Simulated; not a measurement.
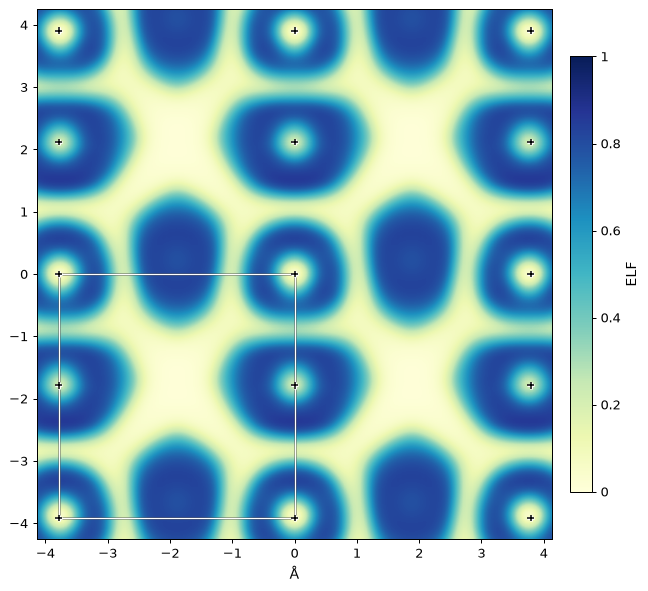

The ELF on a plane through atoms (crosses mark nuclei in the plane).

The calculation used DFT PBEsol, scalar-relativistic, plane waves, PAW.

Candidates:
A. BiTe, a = 6.33 Å, b = 6.33 Å, c = 6.33 Å, α = 90.00°, β = 90.00°, γ = 90.00°. Space group Fm-3m; changed on purpose from its base cell (volume × 0.97); computed without spin polarisation.
B. InGaAs2, a = 4.23 Å, b = 4.23 Å, c = 6.14 Å, α = 90.00°, β = 90.00°, γ = 90.00°. Space group P-4m2; a structure from a database of computed crystals, not necessarily the ambient phase; changed on purpose from its base cell (strain +0.000 along x and y, +0.030 along z, atoms carried along); computed pressure about −4 GPa in this cell.
C. Nb2O5, a = 12.77 Å, b = 3.79 Å, c = 3.91 Å, α = 90.00°, β = 90.67°, γ = 90.00°. Space group C2/m; a cell that goes back to a database of computed crystals (as listed there, or changed since), not necessarily the ambient phase; computed pressure about 5 GPa in this cell.

### Which system is this?

Candidate C: Nb2O5 on the (100) plane of the conventional cell, which holds Nb and O. Nb–O (1.79 Å): the ELF peaks at about 0.80 in the valence shell of O, 0.5 Å from its nucleus, and drops to about 0.30 between the two atoms.

Cost: 3 timed runs behind this (inputs of 2 to 7 atoms) needed 3.3 to 72 s of wall time each, on 1 to 2 threads of Arm Neoverse V2 or Intel Xeon 6975P-C (Granite Rapids). Launch command of the longest: `dft run input.yaml --threads 1 --pin off --max-ram 2560MiB --backend cpu --events-out ev --progress --plain --runs-dir out`. The hosts were shared, and the program was a development build.
